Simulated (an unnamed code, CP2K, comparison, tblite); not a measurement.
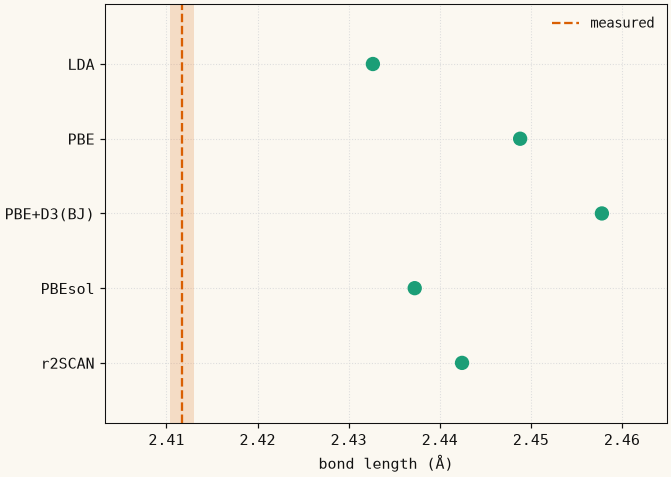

Figure. Distance Au(b)–Br(e) (2 around Au(b); 2.40 Å in the start structure) by several levels of theory beside the measured value for CsAuBr₃ (tetragonal distorted perovskite), space group I4/mmm (No. 139). The band shows the stated uncertainty of the measurement.

The measurement: single-crystal X-ray diffraction; self-flux grown crystal.

Settings: LDA: 420 eV, k mesh 6×6×6, own relaxed cell; PBE: 420 eV, k mesh 6×6×6, own relaxed cell; PBE+D3(BJ): 420 eV, k mesh 6×6×6, own relaxed cell; PBEsol: 420 eV, k mesh 6×6×6, own relaxed cell; r2SCAN: 500 eV, k mesh 6×6×6, own relaxed cell.

The measured value is 2.4117 ± 0.0013 Å. About equally near: LDA; PBEsol. From nearest to farthest: LDA 2.433 (+0.9 %); PBEsol 2.437 (+1.1 %); r2SCAN 2.442 (+1.3 %); PBE 2.449 (+1.5 %); PBE+D3(BJ) 2.458 (+1.9 %) (values in Å). All levels lie above the measurement.

Method: density functional and related methods for the ideal system with static nuclei, beside a published experiment (unnamed code).

| setting | value |
| --- | --- |
| measurement temperature | 298 K |

Caveats: about the measurement and the calculation: same bond: two short Br(e) neighbours around Au(b), which is Au(I).

Notes kept with the whole set of runs made for this paper; some concern runs or levels that aren't shown here:
- Levels with a program named in square brackets are cheap methods (force fields, semi-empirical and tight-binding models, small bases), run as shipped; force fields were fitted by their makers to measured properties of such substances, so their agreement is no prediction.
- Cells, moduli and phonons were computed without spin-orbit coupling.
- The levels marked 'coarse k mesh' or 'cutoff lowered' are unconverged on purpose, to show what the saving costs.
- A check of the database entry that serves as start cell says: differs from other determinations; not checked by hand. It is no reference to that extent; relaxed levels don't depend on it.

Time and hardware: Arm Neoverse V1 or Arm Neoverse V2. PBE single point in the unnamed code (7 runs), 1.6 to 4.2 s each on 2 to 4 threads; PBE cell relaxation in the unnamed code (2 runs), 23 to 72 s each on 4 threads; PBEsol cell relaxation in the unnamed code, 73 s on 4 threads; LDA cell relaxation in the unnamed code, 77 s on 4 threads; r2SCAN cell relaxation in the unnamed code, 1.9 min on 4 threads. The hosts were shared, and the unnamed code was a development build.
